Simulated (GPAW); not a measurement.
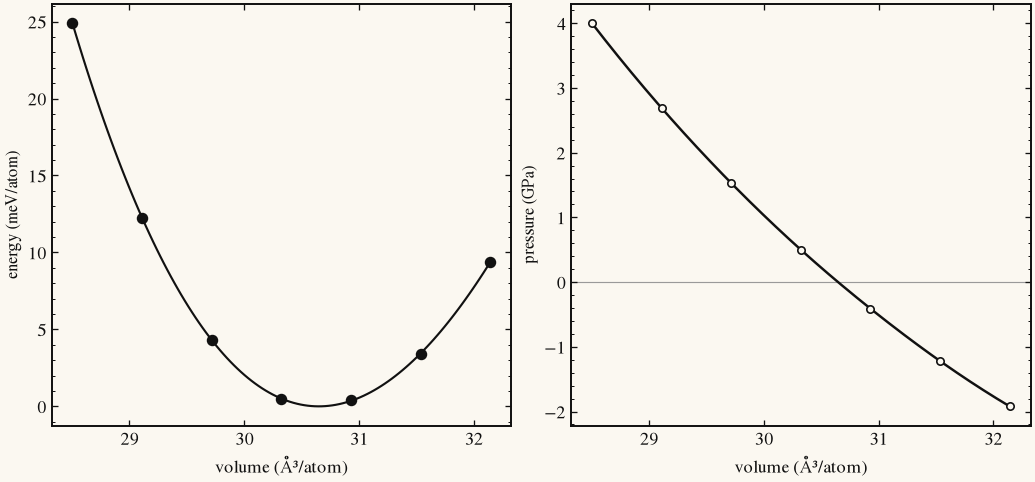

The figure shows the energy and pressure against volume for Pb, space group Fm-3m (No. 225).

Cell as given: a = 3.500 Å, b = 3.500 Å, c = 3.500 Å, α = 60.00°, β = 60.00°, γ = 60.00°; 1 atom.

Method: PAW DFT in plane waves, on a grid or in atomic orbitals, no spin polarisation; energies at scaled volumes of the given cell, shape and fractions fixed, counted from the fit's minimum, third-order Birch-Murnaghan fit (GPAW 26.7.0). Level: PW91 with D3(BJ).

- k mesh: 9×9×9
- occupations: Fermi–Dirac
- smearing width: 0.05 eV
- potentials: PAW data sets made by gpaw setup for the functional
- wave cutoff: 600 eV
- program settings: basis pw

Tabulate the plotted points.

```tsv
volume (Å³/atom)	energy (meV/atom)	pressure (GPa)
28.50	24.89	4.00
29.11	12.26	2.69
29.72	4.30	1.53
30.32	0.50	0.50
30.93	0.38	-0.41
31.54	3.42	-1.22
32.14	9.37	-1.92
```

Limits of the calculation: spin-orbit coupling left out, heavy elements.

Cost: the PW91+D3(BJ) equation of state behind this took 62 s (wall time) on one thread of Arm Neoverse V1. The host was shared with other jobs.
